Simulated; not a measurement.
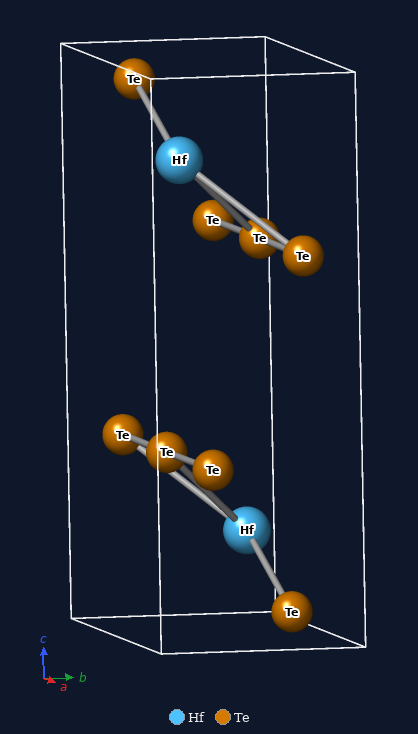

The crystal in a ball-and-stick representation, seen slightly off an axis. The conventional unit cell is outlined; an atom on or near a face, edge or corner is repeated at each equivalent position.

Cell constants: a = 5.954 Å, b = 3.914 Å, c = 10.594 Å, α = 90.00°, β = 93.75°, γ = 90.00°.

The bonds drawn are Hf–Te up to 3.72 Å, Te–Te up to 3.20 Å (cut-off distances).

Q: Determine the stoichiometry.

A: HfTe3. The cell holds 2 Hf, 6 Te, counting shared atoms by their share.

Q: Determine the space group.

A: P2_1/m (No. 11), with Hf on 2e, Te on 2e, Te on 2e and Te on 2e.

Q: Describe the bonded network.

A: The contacts within bonding distance build HfTe3 layers parallel to (001).

Origin of the cell: a structure listed in the Materials Project. Earlier steps of the study, as a rule a relaxation of our own, may have changed the cell and positions, so they can lie some per cent off the listed ones. It was run through an electronic-structure code as a DFT input.

Cost: the r2SCAN single point behind this (8 atoms in its input) took 14 min of wall time on one thread of Arm Neoverse V1, with a peak memory of 2 GiB. The host was shared with other jobs. The program was a development build.
